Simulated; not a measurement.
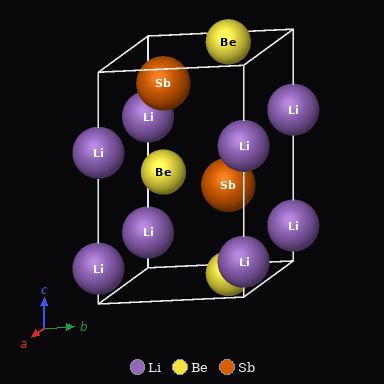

Crystal structure, spheres-only style, seen slightly off an axis. Atoms at the boundary of the conventional unit cell (the box) are drawn once for each face, edge or corner they touch.

Determine the stoichiometry.

Answer. LiBeSb. The cell holds 2 Li, 2 Be, 2 Sb, counting shared atoms by their share.

Give the crystal system and centring.

Answer. Primitive hexagonal.

Name the space group.

Answer. P6_3mc (No. 186), with Li on 2a, Be on 2b and Sb on 2b.

Origin of the cell: a structure as deposited in the Crystallography Open Database. The geometry was optimised with DFT PBE, scalar-relativistic, plane waves, PAW.

A run of the PBE cell relaxation behind this (6 atoms in its input) took 26 s of wall time on one thread of Intel Xeon 6975P-C (Granite Rapids). The host was shared, so the time is rough. The program was a development build.
